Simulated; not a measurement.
## Nudged elastic band of LiMg8O8 (charge +1) (part 2 of 3)

LiMg8O8 (defect cell, 17 atoms in the cell, total charge +1); DFT LDA, scalar-relativistic, plane waves, PAW, PAW set soft_1, no spin polarisation; cutoff 420 eV, 2×2×2 k-mesh, Fermi–Dirac smearing of 0.02 eV. The structure derives from an entry of the Crystallography Open Database. It belongs to a series of runs on one base structure; here: band between the two ends.

Geometry of the input (Å; fractional positions):
```
0.0000  4.1948  4.1948
4.1948  0.0000  4.1948
4.1948  4.1948  0.0000
Mg -0.0326  0.0112  0.0101
O  0.2509  0.2501  0.2489
Mg 0.0012  -0.0002  0.4989
O  0.2540  0.2417  0.7515
Mg 0.0012  0.5000  -0.0014
O  0.2540  0.7527  0.2405
Mg 0.0012  0.5000  0.4989
O  0.2540  0.7527  0.7515
Mg 0.5124  0.0112  0.0101
O  0.7513  0.2501  0.2489
Mg 0.5124  0.0112  0.4650
O  0.7513  0.2500  0.7485
Mg 0.5124  0.4661  0.0101
O  0.7513  0.7496  0.2489
Mg 0.5010  0.5000  0.4989
O  0.7430  0.7527  0.7515
Li 0.3762  0.8749  0.8738
```

## What the program printed, continued
```
NEB image 1
NEB image 2
NEB image 3
NEB image 4
NEB image 5
NEB image 6
NEB image 7
NEB iter  17: max|band force component| = 2.135e-1 eV/Å  barrier→ = 1.7263 eV  barrier← = 1.7263 eV  CI = image 4  Δτ_max = 0.0042 Å  (31 SCF iters)
NEB image 1
NEB image 2
NEB image 3
NEB image 4
NEB image 5
NEB image 6
NEB image 7
NEB iter  18: max|band force component| = 1.799e-1 eV/Å  barrier→ = 1.7249 eV  barrier← = 1.7249 eV  CI = image 4  Δτ_max = 0.0042 Å  (31 SCF iters)
NEB image 1
NEB image 2
NEB image 3
NEB image 4
NEB image 5
NEB image 6
NEB image 7
NEB iter  19: max|band force component| = 2.401e-1 eV/Å  barrier→ = 1.7243 eV  barrier← = 1.7243 eV  CI = image 4  Δτ_max = 0.0048 Å  (33 SCF iters)
NEB image 1
NEB image 2
NEB image 3
NEB image 4
NEB image 5
NEB image 6
NEB image 7
NEB iter  20: max|band force component| = 3.003e-1 eV/Å  barrier→ = 1.7237 eV  barrier← = 1.7237 eV  CI = image 4  Δτ_max = 0.0053 Å  (35 SCF iters)
NEB image 1
NEB image 2
NEB image 3
NEB image 4
NEB image 5
NEB image 6
NEB image 7
NEB iter  21: max|band force component| = 3.072e-1 eV/Å  barrier→ = 1.7226 eV  barrier← = 1.7226 eV  CI = image 4  Δτ_max = 0.0055 Å  (35 SCF iters)
NEB image 1
NEB image 2
NEB image 3
NEB image 4
NEB image 5
NEB image 6
NEB image 7
NEB iter  22: max|band force component| = 2.537e-1 eV/Å  barrier→ = 1.7206 eV  barrier← = 1.7206 eV  CI = image 4  Δτ_max = 0.0053 Å  (35 SCF iters)
NEB image 1
NEB image 2
NEB image 3
NEB image 4
NEB image 5
NEB image 6
NEB image 7
NEB iter  23: max|band force component| = 1.500e-1 eV/Å  barrier→ = 1.7186 eV  barrier← = 1.7186 eV  CI = image 4  Δτ_max = 0.0008 Å  (35 SCF iters)
NEB image 1
NEB image 2
NEB image 3
NEB image 4
NEB image 5
NEB image 6
NEB image 7
NEB iter  24: max|band force component| = 1.335e-1 eV/Å  barrier→ = 1.7183 eV  barrier← = 1.7183 eV  CI = image 4  Δτ_max = 0.0016 Å  (26 SCF iters)
NEB image 1
NEB image 2
NEB image 3
NEB image 4
NEB image 5
NEB image 6
NEB image 7
NEB iter  25: max|band force component| = 1.078e-1 eV/Å  barrier→ = 1.7178 eV  barrier← = 1.7177 eV  CI = image 4  Δτ_max = 0.0022 Å  (28 SCF iters)
NEB image 1
NEB image 2
NEB image 3
NEB image 4
NEB image 5
NEB image 6
NEB image 7
NEB iter  26: max|band force component| = 8.598e-2 eV/Å  barrier→ = 1.7172 eV  barrier← = 1.7172 eV  CI = image 4  Δτ_max = 0.0027 Å  (28 SCF iters)
NEB image 1
NEB image 2
NEB image 3
NEB image 4
NEB image 5
NEB image 6
NEB image 7
NEB iter  27: max|band force component| = 6.348e-2 eV/Å  barrier→ = 1.7167 eV  barrier← = 1.7167 eV  CI = image 4  Δτ_max = 0.0029 Å  (28 SCF iters)
NEB image 1
NEB image 2
NEB image 3
NEB image 4
NEB image 5
NEB image 6
NEB image 7
NEB iter  28: max|band force component| = 7.709e-2 eV/Å  barrier→ = 1.7164 eV  barrier← = 1.7164 eV  CI = image 4  Δτ_max = 0.0028 Å  (28 SCF iters)
NEB image 1
NEB image 2
NEB image 3
NEB image 4
NEB image 5
NEB image 6
NEB image 7
NEB iter  29: max|band force component| = 9.175e-2 eV/Å  barrier→ = 1.7161 eV  barrier← = 1.7160 eV  CI = image 4  Δτ_max = 0.0029 Å  (28 SCF iters)
NEB image 1
NEB image 2
NEB image 3
NEB image 4
NEB image 5
NEB image 6
NEB image 7
NEB iter  30: max|band force component| = 9.486e-2 eV/Å  barrier→ = 1.7155 eV  barrier← = 1.7155 eV  CI = image 4  Δτ_max = 0.0029 Å  (28 SCF iters)
NEB image 1
NEB image 2
NEB image 3
NEB image 4
NEB image 5
NEB image 6
NEB image 7
NEB iter  31: max|band force component| = 8.418e-2 eV/Å  barrier→ = 1.7146 eV  barrier← = 1.7146 eV  CI = image 4  Δτ_max = 0.0039 Å  (28 SCF iters)
NEB image 1
NEB image 2
NEB image 3
NEB image 4
NEB image 5
NEB image 6
NEB image 7
NEB iter  32: max|band force component| = 7.041e-2 eV/Å  barrier→ = 1.7133 eV  barrier← = 1.7133 eV  CI = image 4  Δτ_max = 0.0049 Å  (29 SCF iters)
NEB image 1
NEB image 2
NEB image 3
NEB image 4
NEB image 5
NEB image 6
NEB image 7
NEB iter  33: max|band force component| = 7.531e-2 eV/Å  barrier→ = 1.7118 eV  barrier← = 1.7118 eV  CI = image 4  Δτ_max = 0.0057 Å  (31 SCF iters)
NEB image 1
NEB image 2
NEB image 3
NEB image 4
NEB image 5
NEB image 6
NEB image 7
NEB iter  34: max|band force component| = 1.069e-1 eV/Å  barrier→ = 1.7101 eV  barrier← = 1.7101 eV  CI = image 4  Δτ_max = 0.0082 Å  (33 SCF iters)
NEB image 1
NEB image 2
NEB image 3
NEB image 4
NEB image 5
NEB image 6
NEB image 7
NEB iter  35: max|band force component| = 1.124e-1 eV/Å  barrier→ = 1.7077 eV  barrier← = 1.7077 eV  CI = image 4  Δτ_max = 0.0116 Å  (33 SCF iters)
NEB image 1
NEB image 2
NEB image 3
NEB image 4
NEB image 5
NEB image 6
NEB image 7
NEB iter  36: max|band force component| = 1.000e-1 eV/Å  barrier→ = 1.7044 eV  barrier← = 1.7044 eV  CI = image 4  Δτ_max = 0.0149 Å  (33 SCF iters)
NEB image 1
NEB image 2
NEB image 3
NEB image 4
NEB image 5
NEB image 6
NEB image 7
NEB iter  37: max|band force component| = 8.708e-2 eV/Å  barrier→ = 1.7002 eV  barrier← = 1.7002 eV  CI = image 4  Δτ_max = 0.0170 Å  (36 SCF iters)
NEB image 1
NEB image 2
NEB image 3
NEB image 4
NEB image 5
NEB image 6
NEB image 7
NEB iter  38: max|band force component| = 9.068e-2 eV/Å  barrier→ = 1.6949 eV  barrier← = 1.6949 eV  CI = image 4  Δτ_max = 0.0186 Å  (36 SCF iters)
NEB image 1
NEB image 2
NEB image 3
NEB image 4
NEB image 5
NEB image 6
NEB image 7
NEB iter  39: max|band force component| = 8.502e-2 eV/Å  barrier→ = 1.6879 eV  barrier← = 1.6879 eV  CI = image 4  Δτ_max = 0.0232 Å  (40 SCF iters)
NEB image 1
NEB image 2
NEB image 3
NEB image 4
NEB image 5
NEB image 6
NEB image 7
NEB iter  40: max|band force component| = 1.083e-1 eV/Å  barrier→ = 1.6799 eV  barrier← = 1.6799 eV  CI = image 4  Δτ_max = 0.0325 Å  (40 SCF iters)
NEB image 1
NEB image 2
NEB image 3
NEB image 4
NEB image 5
NEB image 6
NEB image 7
NEB iter  41: max|band force component| = 8.773e-2 eV/Å  barrier→ = 1.6717 eV  barrier← = 1.6717 eV  CI = image 4  Δτ_max = 0.0380 Å  (40 SCF iters)
NEB image 1
NEB image 2
NEB image 3
NEB image 4
NEB image 5
NEB image 6
NEB image 7
NEB iter  42: max|band force component| = 6.125e-2 eV/Å  barrier→ = 1.6666 eV  barrier← = 1.6666 eV  CI = image 4  Δτ_max = 0.0037 Å  (43 SCF iters)
NEB image 1
NEB image 2
NEB image 3
NEB image 4
NEB image 5
NEB image 6
NEB image 7
NEB iter  43: max|band force component| = 4.626e-2 eV/Å  barrier→ = 1.6663 eV  barrier← = 1.6663 eV  CI = image 4  Δτ_max = 0.0007 Å  (35 SCF iters)
NEB image 1
NEB image 2
NEB image 3
NEB image 4
NEB image 5
NEB image 6
NEB image 7
NEB iter  44: max|band force component| = 3.249e-2 eV/Å  barrier→ = 1.6663 eV  barrier← = 1.6662 eV  CI = image 4  Δτ_max = 0.0012 Å  (28 SCF iters)
NEB image 1
NEB image 2
NEB image 3
preconditioner: auto → Resta (q_TF=auto, 2.671 Å⁻¹)  ε∞=3.4  [insulator: Δε(μ)=4.825 eV  Ē_g=15.724 eV  σ=0.020 eV  W_gap=1.00  n_scr=58 (ndim 8)  ℏωp=24.4 eV  f_vac=0.000  D(μ)=0.00/eV (n_scr^D=0)  ε∞_Penn≈3.4]
NEB image 4
preconditioner: auto → Resta (q_TF=auto, 2.671 Å⁻¹)  ε∞=3.4  [insulator: Δε(μ)=4.802 eV  Ē_g=15.694 eV  σ=0.020 eV  W_gap=1.00  n_scr=58 (ndim 8)  ℏωp=24.4 eV  f_vac=0.000  D(μ)=0.00/eV (n_scr^D=0)  ε∞_Penn≈3.4]
NEB image 5
NEB image 6
NEB image 7
NEB image 1
NSCF: frozen V_eff on 8 k-points
NEB image 2
NSCF: frozen V_eff on 8 k-points
NEB image 3
NSCF: frozen V_eff on 8 k-points
NEB image 5
NSCF: frozen V_eff on 8 k-points
NEB image 6
NSCF: frozen V_eff on 8 k-points
NEB image 7
NSCF: frozen V_eff on 8 k-points
NEB image 4
NSCF: frozen V_eff on 8 k-points
the band table was solved once a step of the walk had ended and its energy, with any forces and stress, was formed, with the checks that follow a solve (2442 applications of the Hamiltonian). They found nothing against the state; the energy, forces and stress were not computed again (output.eigenvalues in the input reference)
NEB image 4, as the band closes
NEB point 1 about image 4
preconditioner: auto → Resta (q_TF=auto, 2.671 Å⁻¹)  ε∞=3.4  [insulator: Δε(μ)=4.803 eV  Ē_g=15.695 eV  σ=0.020 eV  W_gap=1.00  n_scr=58 (ndim 8)  ℏωp=24.4 eV  f_vac=0.000  D(μ)=0.00/eV (n_scr^D=0)  ε∞_Penn≈3.4]
NEB point 2 about image 4
NEB point 3 about image 4
preconditioner: auto → Resta (q_TF=auto, 2.671 Å⁻¹)  ε∞=3.4  [insulator: Δε(μ)=4.794 eV  Ē_g=15.688 eV  σ=0.020 eV  W_gap=1.00  n_scr=58 (ndim 8)  ℏωp=24.4 eV  f_vac=0.000  D(μ)=0.00/eV (n_scr^D=0)  ε∞_Penn≈3.4]
NEB point 4 about image 4
preconditioner: auto → Resta (q_TF=auto, 2.671 Å⁻¹)  ε∞=3.4  [insulator: Δε(μ)=4.780 eV  Ē_g=15.684 eV  σ=0.020 eV  W_gap=1.00  n_scr=58 (ndim 8)  ℏωp=24.4 eV  f_vac=0.000  D(μ)=0.00/eV (n_scr^D=0)  ε∞_Penn≈3.4]
NEB point 5 about image 4
preconditioner: auto → Resta (q_TF=auto, 2.671 Å⁻¹)  ε∞=3.4  [insulator: Δε(μ)=4.786 eV  Ē_g=15.681 eV  σ=0.020 eV  W_gap=1.00  n_scr=58 (ndim 8)  ℏωp=24.4 eV  f_vac=0.000  D(μ)=0.00/eV (n_scr^D=0)  ε∞_Penn≈3.4]
NEB point 6 about image 4
preconditioner: auto → Resta (q_TF=auto, 2.671 Å⁻¹)  ε∞=3.4  [insulator: Δε(μ)=4.802 eV  Ē_g=15.687 eV  σ=0.020 eV  W_gap=1.00  n_scr=58 (ndim 8)  ℏωp=24.4 eV  f_vac=0.000  D(μ)=0.00/eV (n_scr^D=0)  ε∞_Penn≈3.4]
NEB point 7 about image 4
preconditioner: auto → Resta (q_TF=auto, 2.671 Å⁻¹)  ε∞=3.4  [insulator: Δε(μ)=4.738 eV  Ē_g=15.689 eV  σ=0.020 eV  W_gap=1.00  n_scr=58 (ndim 8)  ℏωp=24.4 eV  f_vac=0.000  D(μ)=0.00/eV (n_scr^D=0)  ε∞_Penn≈3.4]
NEB point 8 about image 4
preconditioner: auto → Resta (q_TF=auto, 2.671 Å⁻¹)  ε∞=3.4  [insulator: Δε(μ)=4.779 eV  Ē_g=15.687 eV  σ=0.020 eV  W_gap=1.00  n_scr=58 (ndim 8)  ℏωp=24.4 eV  f_vac=0.000  D(μ)=0.00/eV (n_scr^D=0)  ε∞_Penn≈3.4]
NEB point 9 about image 4
preconditioner: auto → Resta (q_TF=auto, 2.671 Å⁻¹)  ε∞=3.4  [insulator: Δε(μ)=4.776 eV  Ē_g=15.689 eV  σ=0.020 eV  W_gap=1.00  n_scr=58 (ndim 8)  ℏωp=24.4 eV  f_vac=0.000  D(μ)=0.00/eV (n_scr^D=0)  ε∞_Penn≈3.4]
NEB point 10 about image 4
preconditioner: auto → Resta (q_TF=auto, 2.671 Å⁻¹)  ε∞=3.4  [insulator: Δε(μ)=4.791 eV  Ē_g=15.687 eV  σ=0.020 eV  W_gap=1.00  n_scr=58 (ndim 8)  ℏωp=24.4 eV  f_vac=0.000  D(μ)=0.00/eV (n_scr^D=0)  ε∞_Penn≈3.4]
NEB point 11 about image 4
preconditioner: auto → Resta (q_TF=auto, 2.671 Å⁻¹)  ε∞=3.4  [insulator: Δε(μ)=4.803 eV  Ē_g=15.689 eV  σ=0.020 eV  W_gap=1.00  n_scr=58 (ndim 8)  ℏωp=24.4 eV  f_vac=0.000  D(μ)=0.00/eV (n_scr^D=0)  ε∞_Penn≈3.4]
NEB point 12 about image 4
preconditioner: auto → Resta (q_TF=auto, 2.671 Å⁻¹)  ε∞=3.4  [insulator: Δε(μ)=4.802 eV  Ē_g=15.690 eV  σ=0.020 eV  W_gap=1.00  n_scr=58 (ndim 8)  ℏωp=24.4 eV  f_vac=0.000  D(μ)=0.00/eV (n_scr^D=0)  ε∞_Penn≈3.4]
NEB point 13 about image 4
preconditioner: auto → Resta (q_TF=auto, 2.671 Å⁻¹)  ε∞=3.4  [insulator: Δε(μ)=4.777 eV  Ē_g=15.689 eV  σ=0.020 eV  W_gap=1.00  n_scr=58 (ndim 8)  ℏωp=24.4 eV  f_vac=0.000  D(μ)=0.00/eV (n_scr^D=0)  ε∞_Penn≈3.4]
NEB point 14 about image 4
preconditioner: auto → Resta (q_TF=auto, 2.671 Å⁻¹)  ε∞=3.4  [insulator: Δε(μ)=4.791 eV  Ē_g=15.697 eV  σ=0.020 eV  W_gap=1.00  n_scr=58 (ndim 8)  ℏωp=24.4 eV  f_vac=0.000  D(μ)=0.00/eV (n_scr^D=0)  ε∞_Penn≈3.4]
NEB point 15 about image 4
preconditioner: auto → Resta (q_TF=auto, 2.671 Å⁻¹)  ε∞=3.4  [insulator: Δε(μ)=4.811 eV  Ē_g=15.692 eV  σ=0.020 eV  W_gap=1.00  n_scr=58 (ndim 8)  ℏωp=24.4 eV  f_vac=0.000  D(μ)=0.00/eV (n_scr^D=0)  ε∞_Penn≈3.4]
NEB point between images 0 and 1
preconditioner: auto → Resta (q_TF=auto, 2.671 Å⁻¹)  ε∞=3.4  [insulator: Δε(μ)=4.961 eV  Ē_g=15.858 eV  σ=0.020 eV  W_gap=1.00  n_scr=58 (ndim 8)  ℏωp=24.4 eV  f_vac=0.000  D(μ)=0.00/eV (n_scr^D=0)  ε∞_Penn≈3.4]
NEB point between images 1 and 2
preconditioner: auto → Resta (q_TF=auto, 2.671 Å⁻¹)  ε∞=3.4  [insulator: Δε(μ)=4.909 eV  Ē_g=15.819 eV  σ=0.020 eV  W_gap=1.00  n_scr=58 (ndim 8)  ℏωp=24.4 eV  f_vac=0.000  D(μ)=0.00/eV (n_scr^D=0)  ε∞_Penn≈3.4]
NEB point between images 2 and 3
preconditioner: auto → Resta (q_TF=auto, 2.671 Å⁻¹)  ε∞=3.4  [insulator: Δε(μ)=4.846 eV  Ē_g=15.756 eV  σ=0.020 eV  W_gap=1.00  n_scr=58 (ndim 8)  ℏωp=24.4 eV  f_vac=0.000  D(μ)=0.00/eV (n_scr^D=0)  ε∞_Penn≈3.4]
NEB point between images 3 and 4
preconditioner: auto → Resta (q_TF=auto, 2.671 Å⁻¹)  ε∞=3.4  [insulator: Δε(μ)=4.805 eV  Ē_g=15.704 eV  σ=0.020 eV  W_gap=1.00  n_scr=58 (ndim 8)  ℏωp=24.4 eV  f_vac=0.000  D(μ)=0.00/eV (n_scr^D=0)  ε∞_Penn≈3.4]
NEB point between images 4 and 5
preconditioner: auto → Resta (q_TF=auto, 2.671 Å⁻¹)  ε∞=3.4  [insulator: Δε(μ)=4.802 eV  Ē_g=15.699 eV  σ=0.020 eV  W_gap=1.00  n_scr=58 (ndim 8)  ℏωp=24.4 eV  f_vac=0.000  D(μ)=0.00/eV (n_scr^D=0)  ε∞_Penn≈3.4]
NEB point between images 5 and 6
preconditioner: auto → Resta (q_TF=auto, 2.671 Å⁻¹)  ε∞=3.4  [insulator: Δε(μ)=4.840 eV  Ē_g=15.746 eV  σ=0.020 eV  W_gap=1.00  n_scr=58 (ndim 8)  ℏωp=24.4 eV  f_vac=0.000  D(μ)=0.00/eV (n_scr^D=0)  ε∞_Penn≈3.4]
NEB point between images 6 and 7
preconditioner: auto → Resta (q_TF=auto, 2.671 Å⁻¹)  ε∞=3.4  [insulator: Δε(μ)=4.902 eV  Ē_g=15.806 eV  σ=0.020 eV  W_gap=1.00  n_scr=58 (ndim 8)  ℏωp=24.4 eV  f_vac=0.000  D(μ)=0.00/eV (n_scr^D=0)  ε∞_Penn≈3.4]
NEB point between images 7 and 8
NEB iter  45: max|band force component| = 1.673e-2 eV/Å  barrier→ = 1.6662 eV  barrier← = 1.6662 eV  CI = image 4  Δτ_max = 0.0000 Å  (220 SCF iters)
```

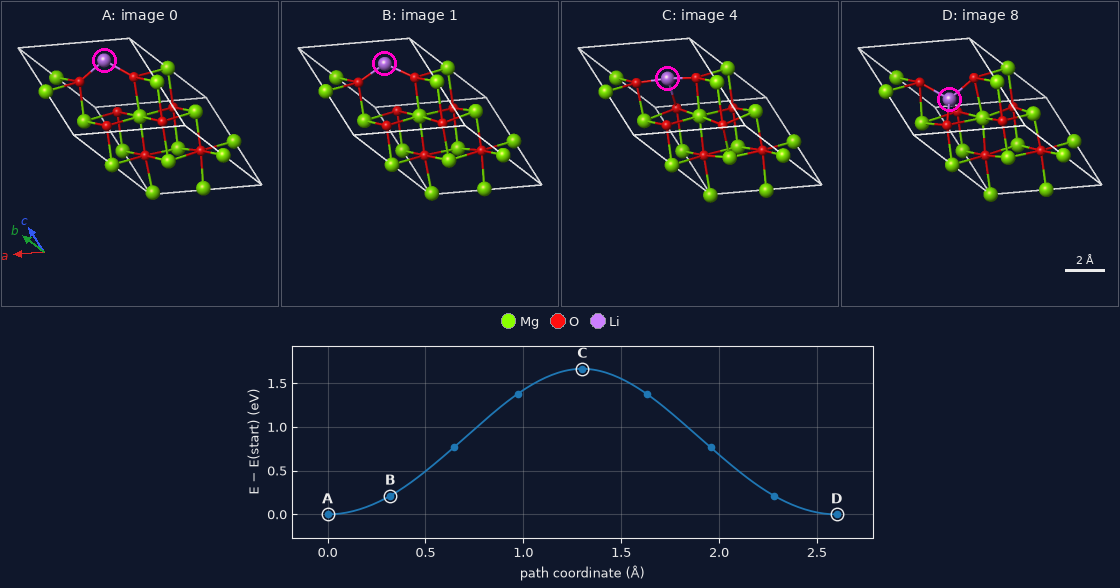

Figure 1. Images of the last band (counted from 0; ball-and-stick, reduced simulation cell, seen at an oblique angle), with the moving atom and its periodic copies ringed, above the energy along the path; the line is a cubic interpolation that uses the forces. The highest image is number 4, 1.666 eV above the start and 1.666 eV above the end (the climbing image); start and end have the same energy. The path is 2.60 Å long, and Li17 moves most (2.09 Å). The band converged in 45 iterations.

```
Free energy (F): -19889.039084 eV
Harris-Foulkes:  -19889.
[...]
  atom   5  Mg    -0.00000470    -0.00126876     0.00273923
  atom   6  O     -0.00871677    -0.00072248     0.00037293
  atom   7  Mg    -0.00183974    -0.00868035     0.00140642
  atom   8  O      0.00000042    -0.00124758     0.00009210
  atom   9  Mg     0.00183887    -0.00867955     0.00140252
  atom  10  O      0.00000039     0.00881161     0.00403354
  atom  11  Mg     0.00000026     0.01024574    -0.00507975
  atom  12  O      0.00871345    -0.00072224     0.00037442
  atom  13  Mg    -0.00000386     0.01651583    -0.00803016
  atom  14  O      0.00168179    -0.00811465     0.00758025
  atom  15  Mg     0.00057465    -0.00172709     0.00814731
  atom  16  O      0.00000333    -0.00548293    -0.00546853
  atom  17  Li     0.00000309     0.00586603    -0.01673195
  max |Σ_I F_I| component: 1.28e-5 eV/Å
--- Band table (eV; the first three rows and the last of 8) ---
  k-point 0: bands = ["-63.9323", "-63.7297", "-62.9908", "-62.9715", "-62.9703", "-62.9656", "-62.9638", "-62.6239", "-35.3734", "-31.5794", "-31.3044", "-31.2880", "-31.2723", "-31.1016", "-31.0991", "-30.4670", "-30.4633", "-30.4517", "-30.4488", "-30.4415", "-30.4337", "-30.4258", "-30.4243", "-30.4175", "-30.4034", "-30.3976", "-30.3903", "-30.3897", "-30.3791", "-30.3737", "-30.1191", "-30.0535", "-30.0496", "-8.9080", "-7.7768", "-7.6332", "-7.4695", "-7.4426", "-7.2730", "-7.2642", "-7.0813", "3.2983", "3.3885", "3.4299", "3.5631", "3.9513", "4.0763", "4.3136", "6.4235", "6.5780", "6.6604", "6.8092", "6.8228", "6.8333", "6.8567", "7.3381", "7.3929", "7.4645", "7.4646", "7.5400", "7.6042", "7.6566", "8.0346", "8.0908", "8.1879", "12.9904", "15.3451", "15.7142", "15.9816", "16.0895", "16.1444", "16.4758", "17.4713", "17.7515", "18.0833", "18.4955", "20.3175", "20.3950", "20.7244", "20.7756", "20.7804", "20.9557"]
  k-point 1: bands = ["-63.9320", "-63.7299", "-62.9904", "-62.9708", "-62.9706", "-62.9650", "-62.9650", "-62.6239", "-35.3707", "-31.6279", "-31.2876", "-31.2715", "-31.2579", "-31.1008", "-31.0988", "-30.4581", "-30.4564", "-30.4465", "-30.4445", "-30.4324", "-30.4292", "-30.4257", "-30.4226", "-30.4138", "-30.4068", "-30.4015", "-30.4013", "-30.3926", "-30.3884", "-30.3860", "-30.1208", "-30.0545", "-30.0524", "-8.4548", "-8.0960", "-7.7440", "-7.5228", "-7.4722", "-7.3276", "-7.2193", "-7.1934", "3.8619", "4.0758", "4.2913", "4.3520", "4.4686", "4.7805", "5.3535", "5.4753", "5.9409", "6.0067", "6.1424", "6.1576", "6.3452", "6.3997", "6.6948", "6.7585", "6.9708", "7.0462", "7.1913", "7.2309", "7.6982", "7.7592", "7.7878", "7.8865", "15.0936", "15.5106", "16.2648", "17.0932", "17.5372", "17.5422", "17.7820", "18.0421", "18.7134", "19.0420", "19.4844", "19.7206", "19.8092", "19.8717", "19.9582", "20.7345", "20.7836"]
```

Run time: the LDA path search behind this (17 atoms in its input) took 21 min (wall time) on one thread of Arm Neoverse V1, with a peak memory of 0.69 GiB. The command was `dft run input.yaml --threads 1 --pin off --max-ram 3072MiB --backend cpu --events-out ev --progress --plain --runs-dir out`. The host was shared, and the program was a development build.
